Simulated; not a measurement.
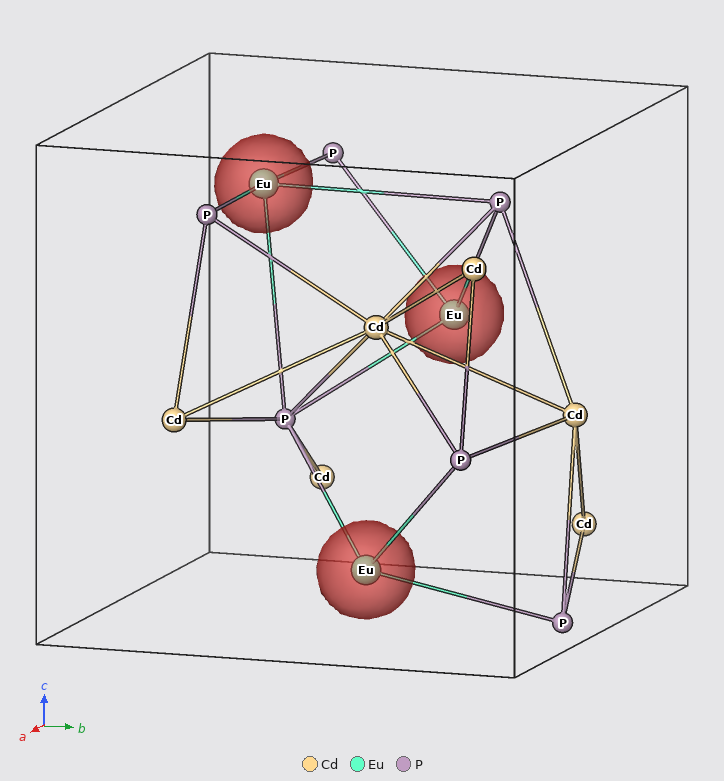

Figure. EuCd2P2 (amorphous cell). Isosurface of the magnetisation density (up minus down) at +1 e/Å³ (red), seen slightly off an axis. Sticks mark near contacts.

Not relaxed (largest force 1.2 eV/Å); computed pressure about 3 GPa in this cell; no Hubbard U on the f states and no spin–orbit coupling; spin-polarised.

These are results of DFT PBE, scalar-relativistic, plane waves, PAW, not measurements.

Core electrons are frozen (PAW), and the valence fields are smoothed inside the atomic spheres.

> Describe the spin distribution.

The largest spin moments sit on Eu: +6.6 μB (×2) and +6.5 μB in one cell of 15 atoms, with smaller moments on other sites: P (up to −0.06 μB): parallel moments (a ferromagnetic arrangement) in this solution. The cell of the calculation (15 atoms) carries 20.2 μB of net spin moment.

The PBE single point behind this (15 atoms in its input) took 41 s of wall time on 8 threads of Arm Neoverse V1, with a peak memory of 2.5 GiB. The host was shared, and the program was a development build.
